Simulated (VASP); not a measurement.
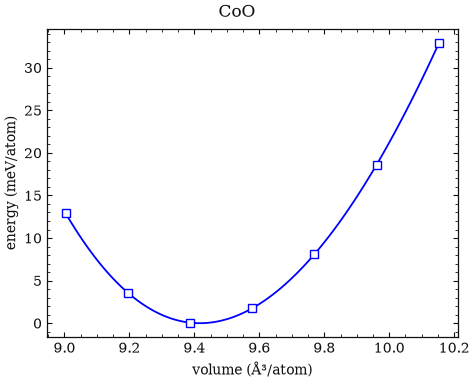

The picture above shows the energy against volume for CoO, space group R-3m (No. 166).

Cell as given: a = 2.996 Å, b = 2.996 Å, c = 2.996 Å, α = 60.33°, β = 60.33°, γ = 60.33°; 2 atoms.

How it was computed, with VASP 6.6.1: plane-wave DFT, collinear spins; energies at scaled volumes of the given cell, shape and fractions fixed, counted from the fit's minimum, third-order Birch-Murnaghan fit. Level: r2SCAN+U, collinear spin. Hubbard U: Co d 1 eV.

```csv
setting,value
k mesh,11×11×11
occupations,Fermi–Dirac
smearing width,0.02 eV
potentials,"VASP PAW PBE potentials, recommended"
wave cutoff,520 eV
```

Give the values behind the plot as a table.

```
volume (Å³/atom)  energy (meV/atom)
            9.00              12.94
            9.20               3.60
            9.39               0.07
            9.58               1.74
            9.77               8.09
            9.96              18.62
           10.15              32.86
```

Keep in mind: the atomic fractions, and in a volume scan the shape, are frozen while scaling, which makes layered, chain and framework solids too stiff.

Time and hardware: the r2SCAN+U equation of state behind this (2 atoms in its input) took 28 min (wall time) on one MPI rank of AMD EPYC 9R45 (Zen 5). The host was shared, so the time is rough.
